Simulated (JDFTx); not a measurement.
**Run report: MoSi₂, geometry relaxation (part 1 of 2)**

MoSi₂ (3 atoms in the cell), computed with Kohn-Sham DFT of a periodic cell, PBE with D3, PseudoDojo-SR-PBE-0.5-standard, no spin polarisation (JDFTx 1.7.0 (patched build)).

The structure derives from an entry of the Crystallography Open Database.

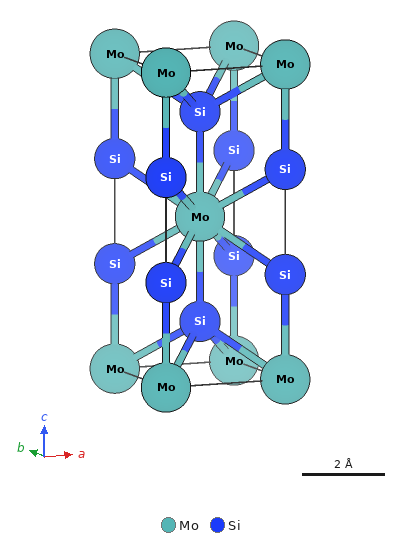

*The input geometry (ball-and-stick view of the cell 2 times as large as that of the calculation, set on its symmetry axes, seen slightly off an axis). An atom can appear more than once, as a periodic image.*

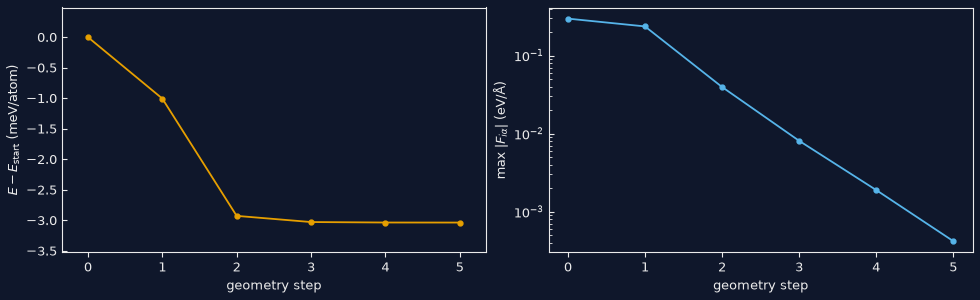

*Progress of the relaxation, step by step (steps are counted from 0).*

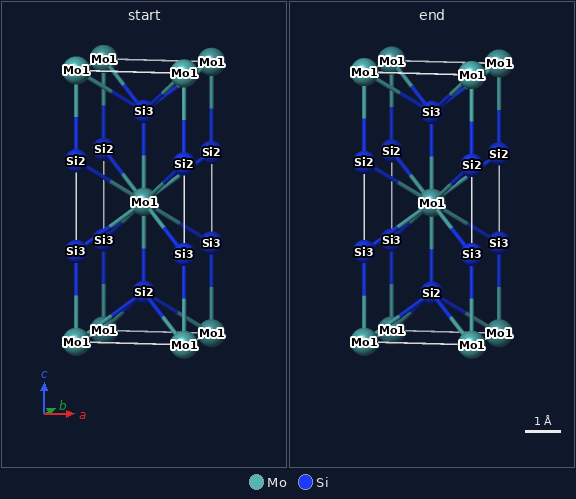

*Before (left) and after (right) the relaxation, at one scale (ball-and-stick view of the cell 2 times as large as that of the calculation, set on its symmetry axes, seen slightly off an axis).*

Over 5 geometry steps the energy falls by 3.0 meV per atom. The largest force component goes from 0.3 to 0.00042 eV/Å. The largest moves relative to the cell, 0.014 Å, are those of Si2 and Si3. Mo stays in place. Cell: a = b 3.200 → 3.190 Å (−0.3 %), c 7.861 → 7.814 Å (−0.6 %). Volume −1.2 %. Among the contacts that change: Mo1–Si2 2.616 → 2.599 Å. The space group stays I4/mmm (No. 139). (Atoms are counted from 1 in the order of the input.)

These pictures come from the run below.

### The input
```
lattice \
   -3.0235617994     3.0235617994     3.0235617994 \
    3.0235617994    -3.0235617994     3.0235617994 \
    7.4275685328     7.4275685328    -7.4275685328
coords-type Cartesian
ion Mo     0.0000000000     0.0000000000     0.0000000000 1
ion Si     0.0000000000     0.0000000000     9.9083764228 1
ion Si     0.0000000000     0.0000000000     4.9467606429 1

ion-species pseudo/Mo.upf
ion-species pseudo/Si.upf
elec-cutoff 40 320
elec-ex-corr gga-PBE
van-der-waals D3
kpoint-folding 8 8 8
elec-smearing Fermi 0.0018374661
elec-n-bands 17
electronic-SCF nIterations 100 energyDiffThreshold 1e-09
electronic-minimize nIterations 30 energyDiffThreshold 1e-7
forces-output-coords Cartesian
lattice-minimize nIterations 40 energyDiffThreshold 1e-6

dump-name run.$VAR
dump End Ecomponents EigStats BandEigs Kpoints Forces Stress ElecDensity Dtot KEdensity
```

Command:
```bash
jdftx -c 1 -i Si2Mo.in -o Si2Mo.out
```

### What the program printed
```
*************** JDFTx 1.7.0 (patched build) ***************

Input parsed successfully to the following command list (including defaults):
[... the input with its defaults ...]

---------- Setting up symmetries ----------

Non-trivial transmission matrix:
[   1   0   0  ]
[   0   1   0  ]
[   1   1   1  ]
with reduced lattice vectors:
[      0.000000      6.047124      3.023562  ]
[      6.047124     -0.000000      3.023562  ]
[      0.000000      0.000000     -7.427569  ]

Found 16 point-group symmetries of the bravais lattice
Found 16 space-group symmetries with basis
Applied RMS atom displacement 2.35706e-11 bohrs to make symmetries exact.

---------- Initializing the Grid ----------
R =
[     -3.02356      3.02356      3.02356  ]
[      3.02356     -3.02356      3.02356  ]
[      7.42757      7.42757     -7.42757  ]
unit cell volume = 271.609
G =
[ -3.3388e-17    1.03904   0.422964  ]
[    1.03904 -3.3388e-17   0.422964  ]
[    1.03904    1.03904 6.90898e-18  ]
Minimum fftbox size, Smin = [  72  72  72  ]
Chosen fftbox size, S = [  72  72  72  ]

---------- Initializing tighter grid for wavefunction operations ----------
R =
[     -3.02356      3.02356      3.02356  ]
[      3.02356     -3.02356      3.02356  ]
[      7.42757      7.42757     -7.42757  ]
unit cell volume = 271.609
G =
[ -3.3388e-17    1.03904   0.422964  ]
[    1.03904 -3.3388e-17   0.422964  ]
[    1.03904    1.03904 6.90898e-18  ]
Minimum fftbox size, Smin = [  52  52  52  ]
Chosen fftbox size, S = [  54  54  54  ]

---------- Exchange Correlation functional ----------
Initalized PBE GGA exchange.
Initalized PBE GGA correlation.

---------- Setting up pseudopotentials ----------
Width of ionic core gaussian charges (only for fluid interactions / plotting) set to 0

Reading pseudopotential file 'pseudo/Mo.upf':
  'Mo' pseudopotential, 'PBE' functional
  Generated using ONCVPSP code by D. R. Hamann
  14 valence electrons, 4 orbitals, 6 projectors, 1001 radial grid points, with lMax = 2
    4S    l: 0   occupation:  2.0   eigenvalue: -2.364714
    4P    l: 1   occupation:  6.0   eigenvalue: -1.414320
    4D    l: 2   occupation:  5.0   eigenvalue: -0.137921
    5S    l: 0   occupation:  1.0   eigenvalue: -0.150182
  Core radius for overlap checks: 1.35 bohrs.

Reading pseudopotential file 'pseudo/Si.upf':
  'Si' pseudopotential, 'PBE' functional
  Generated using ONCVPSP code by D. R. Hamann
  4 valence electrons, 2 orbitals, 6 projectors, 1001 radial grid points, with lMax = 2
    3S    l: 0   occupation:  2.0   eigenvalue: -0.397365
    3P    l: 1   occupation:  2.0   eigenvalue: -0.149981
  Core radius for overlap checks: 1.86 bohrs.

Initialized 2 species with 3 total atoms.

Folded 1 k-points by 8x8x8 to 512 k-points.

---------- Setting up k-points, bands, fillings ----------
Reduced to 59 k-points under symmetry.
Computing the number of bands and number of electrons
Calculating initial fillings.
nElectrons:  22.000000   nBands: 17   nStates: 59

----- Setting up reduced wavefunction bases (one per k-point) -----
average nbasis = 3281.939 , ideal nbasis = 3281.923

Initializing DFT-D3 calculator:
	Parameters set for gga-PBE functional
	s6:  1.000  s_r6:  1.217
	s8:  0.722  s_r8:  1.000
	Per-atom parameters loaded for:
	Mo:  sqrtQ[a0]:  6.195  Rcov[a0]:  2.343  CN: [ 0.00 1.94 11.06 ]
	Si:  sqrtQ[a0]:  4.883  Rcov[a0]:  1.965  CN: [ 0.00 0.95 1.94 2.94 3.87 ]

---------- Setting up ewald sum ----------
Optimum gaussian width for ewald sums = 2.200300 bohr.
Real space sum over 1573 unit cells with max indices [  5  5  6  ]
Reciprocal space sum over 3375 terms with max indices [  7  7  7  ]

Computing DFT-D3 correction:
# coordination-number Mo 12.161
# coordination-number Si 8.846 8.846
# diagonal-C6 Mo 337.11
# diagonal-C6 Si 149.77 149.77
EvdW_6 =   -0.017231
EvdW_8 =   -0.022382

---------- Allocating electronic variables ----------
Initializing wave functions:  linear combination of atomic orbitals
Mo pseudo-atom occupations:   s ( 2 2 )  p ( 6 )  d ( 4 )
Si pseudo-atom occupations:   s ( 2 )  p ( 2 )
	FillingsUpdate:  mu: +0.700323368  nElectrons: 22.000000
LCAOMinimize: Iter:   0  F: -76.0001854419099203  |grad|_K:  1.113e-02  alpha:  1.000e+00
	FillingsUpdate:  mu: +0.582040046  nElectrons: 22.000000
LCAOMinimize: Iter:   1  F: -76.3066305840720105  |grad|_K:  3.072e-03  alpha:  3.074e-01  linmin:  3.192e-01  cgtest: -9.804e-01
LCAOMinimize: 	Bad step direction: g.d > 0.
[... 12 lines of inner loops ...]
LCAOMinimize: Iter:   6  F: -76.3308812372849701  |grad|_K:  9.733e-07  alpha:  7.637e-01  linmin: -1.127e-04  cgtest:  1.037e-02
	FillingsUpdate:  mu: +0.618794385  nElectrons: 22.000000
LCAOMinimize: Iter:   7  F: -76.3308812421488483  |grad|_K:  5.152e-07  alpha:  4.820e-01  linmin: -2.078e-05  cgtest: -4.850e-04
LCAOMinimize: Converged (|Delta F|<1.000000e-06 for 2 iters).

--------- Lattice Minimization ---------

Computing DFT-D3 correction:
# coordination-number Mo 12.161
# coordination-number Si 8.846 8.846
# diagonal-C6 Mo 337.11
# diagonal-C6 Si 149.77 149.77
EvdW_6 =   -0.017231
EvdW_8 =   -0.022382

-------- Electronic minimization -----------
Will mix electronic density at each iteration.
	FillingsUpdate:  mu: +0.618794385  nElectrons: 22.000000
	FillingsUpdate:  mu: +0.602380336  nElectrons: 22.000000
SCF: Cycle:  0   F: -76.463741568107821   dF: -1.329e-01   |Residual|: 9.791e-02   |deigs|: 2.961e-02
	FillingsUpdate:  mu: +0.587856557  nElectrons: 22.000000
SCF: Cycle:  1   F: -76.479408544091356   dF: -1.567e-02   |Residual|: 3.849e-02   |deigs|: 2.345e-02
	FillingsUpdate:  mu: +0.590008136  nElectrons: 22.000000
SCF: Cycle:  2   F: -76.481657477086429   dF: -2.249e-03   |Residual|: 2.106e-02   |deigs|: 4.834e-03
	FillingsUpdate:  mu: +0.588523037  nElectrons: 22.000000
SCF: Cycle:  3   F: -76.481762042524792   dF: -1.046e-04   |Residual|: 2.476e-03   |deigs|: 2.515e-03
	FillingsUpdate:  mu: +0.588725767  nElectrons: 22.000000
SCF: Cycle:  4   F: -76.481766346066550   dF: -4.304e-06   |Residual|: 8.139e-04   |deigs|: 6.402e-04
	FillingsUpdate:  mu: +0.588673963  nElectrons: 22.000000
SCF: Cycle:  5   F: -76.481767297721831   dF: -9.517e-07   |Residual|: 1.330e-04   |deigs|: 4.456e-04
	FillingsUpdate:  mu: +0.588655173  nElectrons: 22.000000
SCF: Cycle:  6   F: -76.481767468254219   dF: -1.705e-07   |Residual|: 9.006e-05   |deigs|: 4.912e-04
	FillingsUpdate:  mu: +0.588665020  nElectrons: 22.000000
SCF: Cycle:  7   F: -76.481767548358164   dF: -8.010e-08   |Residual|: 1.356e-05   |deigs|: 1.627e-04
	FillingsUpdate:  mu: +0.588665817  nElectrons: 22.000000
SCF: Cycle:  8   F: -76.481767562914669   dF: -1.456e-08   |Residual|: 7.190e-06   |deigs|: 4.920e-05
	FillingsUpdate:  mu: +0.588665559  nElectrons: 22.000000
SCF: Cycle:  9   F: -76.481767570905376   dF: -7.991e-09   |Residual|: 1.939e-06   |deigs|: 5.130e-05
	FillingsUpdate:  mu: +0.588665499  nElectrons: 22.000000
SCF: Cycle: 10   F: -76.481767572548691   dF: -1.643e-09   |Residual|: 1.622e-06   |deigs|: 2.546e-05
	FillingsUpdate:  mu: +0.588665366  nElectrons: 22.000000
SCF: Cycle: 11   F: -76.481767573511149   dF: -9.625e-10   |Residual|: 1.001e-06   |deigs|: 3.643e-05
	FillingsUpdate:  mu: +0.588665494  nElectrons: 22.000000
SCF: Cycle: 12   F: -76.481767573712276   dF: -2.011e-10   |Residual|: 3.012e-07   |deigs|: 2.407e-05
SCF: Converged (|Delta E|<1.000000e-09 for 2 iters).

Setting wave functions to eigenvectors of Hamiltonian

Computing DFT-D3 correction:
# coordination-number Mo 12.161
# coordination-number Si 8.846 8.846
# diagonal-C6 Mo 337.11
# diagonal-C6 Si 149.77 149.77
EvdW_6 =   -0.017231
EvdW_8 =   -0.022382
# Lattice vectors:
R =
[     -3.02356      3.02356      3.02356  ]
[      3.02356     -3.02356      3.02356  ]
[      7.42757      7.42757     -7.42757  ]
unit cell volume = 271.609

# Strain tensor in Cartesian coordinates:
[            0            0            0  ]
[            0            0            0  ]
[            0            0            0  ]

# Stress tensor in Cartesian coordinates [Eh/a0^3]:
[  7.87389e-05            0            0  ]
[            0  7.87389e-05            0  ]
[            0            0  0.000137843  ]

# Ionic positions in cartesian coordinates:
ion Mo   0.000000000000000   0.000000000000000   0.000000000033334 1
ion Si   0.000000000000000  -0.000000000000000   9.908376422783332 1
ion Si   0.000000000000000   0.000000000000000   4.946760642883334 1

# Forces in Cartesian coordinates:
force Mo   0.000000000000000   0.000000000000000   0.000000000000000 1
force Si  -0.000000000000000   0.000000000000000  -0.005775806859707 1
force Si  -0.000000000000000  -0.000000000000000   0.005775806859707 1

# Energy components:
   Eewald =      -62.7502804585453191
       EH =       15.0113536670057464
     Eloc =      -52.8336445347650212
      Enl =        9.6626604295020737
     EvdW =       -0.0396130831011916
      Exc =      -13.5872821448384205
 Exc_core =        2.3534656946736998
       KE =       25.7016344691544703
-------------------------------------
     Etot =      -76.4817059609139704
       TS =        0.0000616127983071
-------------------------------------
        F =      -76.4817675737122755

LatticeMinimize: Iter:   0  F: -76.481767573712276  |grad|_K:  1.104e-02

#--- Lowdin population analysis ---
# oxidation-state Mo -0.116
# oxidation-state Si +0.156 +0.156

Computing DFT-D3 correction:
# coordination-number Mo 12.182
# coordination-number Si 8.858 8.858
# diagonal-C6 Mo 337.11
# diagonal-C6 Si 149.77 149.77
EvdW_6 =   -0.017265
EvdW_8 =   -0.022437

-------- Electronic minimization -----------
Will mix electronic density at each iteration.
	FillingsUpdate:  mu: +0.588665494  nElectrons: 22.000000
	FillingsUpdate:  mu: +0.589859151  nElectrons: 22.000000
SCF: Cycle:  0   F: -76.481865901934228   dF: -7.922e-06   |Residual|: 1.665e-03   |deigs|: 7.812e-05
	FillingsUpdate:  mu: +0.590043448  nElectrons: 22.000000
SCF: Cycle:  1   F: -76.481877150480770   dF: -1.125e-05   |Residual|: 7.762e-04   |deigs|: 3.364e-04
	FillingsUpdate:  mu: +0.589972776  nElectrons: 22.000000
SCF: Cycle:  2   F: -76.481878160161344   dF: -1.010e-06   |Residual|: 2.738e-04   |deigs|: 1.304e-04
	FillingsUpdate:  mu: +0.589969494  nElectrons: 22.000000
SCF: Cycle:  3   F: -76.481878416382742   dF: -2.562e-07   |Residual|: 5.416e-05   |deigs|: 3.949e-05
	FillingsUpdate:  mu: +0.589974182  nElectrons: 22.000000
SCF: Cycle:  4   F: -76.481878428872633   dF: -1.249e-08   |Residual|: 2.630e-05   |deigs|: 2.325e-05
	FillingsUpdate:  mu: +0.589974497  nElectrons: 22.000000
SCF: Cycle:  5   F: -76.481878431233525   dF: -2.361e-09   |Residual|: 9.690e-06   |deigs|: 2.272e-05
	FillingsUpdate:  mu: +0.589973546  nElectrons: 22.000000
SCF: Cycle:  6   F: -76.481878432426086   dF: -1.193e-09   |Residual|: 3.687e-06   |deigs|: 4.571e-05
	FillingsUpdate:  mu: +0.589973486  nElectrons: 22.000000
SCF: Cycle:  7   F: -76.481878432633209   dF: -2.071e-10   |Residual|: 1.444e-06   |deigs|: 2.326e-05
	FillingsUpdate:  mu: +0.589973546  nElectrons: 22.000000
SCF: Cycle:  8   F: -76.481878432739151   dF: -1.059e-10   |Residual|: 6.439e-07   |deigs|: 4.467e-05
SCF: Converged (|Delta E|<1.000000e-09 for 2 iters).

Setting wave functions to eigenvectors of Hamiltonian

Computing DFT-D3 correction:
# coordination-number Mo 12.182
# coordination-number Si 8.858 8.858
# diagonal-C6 Mo 337.11
# diagonal-C6 Si 149.77 149.77
EvdW_6 =   -0.017265
EvdW_8 =   -0.022437
# Lattice vectors:
R =
[     -3.02202      3.02202      3.02202  ]
[      3.02202     -3.02202      3.02202  ]
[      7.42094      7.42094     -7.42094  ]
unit cell volume = 271.09

# Strain tensor in Cartesian coordinates:
[ -0.000509923            0            0  ]
[            0 -0.000509923            0  ]
[            0            0 -0.000892687  ]

# Stress tensor in Cartesian coordinates [Eh/a0^3]:
[  6.59574e-05            0            0  ]
[            0  6.59574e-05            0  ]
[            0            0  0.000117427  ]

# Ionic positions in cartesian coordinates:
ion Mo   0.000000000000000   0.000000000000000   0.000000000033304 1
ion Si  -0.000000000000000   0.000000000000000   9.893760691395736 1
ion Si  -0.000000000000000   0.000000000000000   4.948115383991185 1

# Forces in Cartesian coordinates:
force Mo  -0.000000000000000  -0.000000000000000   0.000000000000000 1
force Si   0.000000000000000   0.000000000000000  -0.004591342379828 1
force Si  -0.000000000000000  -0.000000000000000   0.004591342379828 1

# Energy components:
   Eewald =      -62.7828605935097954
       EH =       15.0054013770476491
     Eloc =      -52.8007048695985404
      Enl =        9.6635873012546938
     EvdW =       -0.0397025163273160
      Exc =      -13.5902434878810183
 Exc_core =        2.3534657033478781
       KE =       25.7092357710292276
-------------------------------------
     Etot =      -76.4818213146372301
       TS =        0.0000571181019183
-------------------------------------
        F =      -76.4818784327391512

LatticeMinimize: Iter:   1  F: -76.481878432739151  |grad|_K:  9.032e-03  alpha:  1.000e+00  linmin: -2.936e-01

#--- Lowdin population analysis ---
# oxidation-state Mo -0.118
# oxidation-state Si +0.158 +0.158

Computing DFT-D3 correction:
# coordination-number Mo 12.257
# coordination-number Si 8.910 8.910
# diagonal-C6 Mo 337.11
# diagonal-C6 Si 149.77 149.77
EvdW_6 =   -0.017396
EvdW_8 =   -0.022660
```
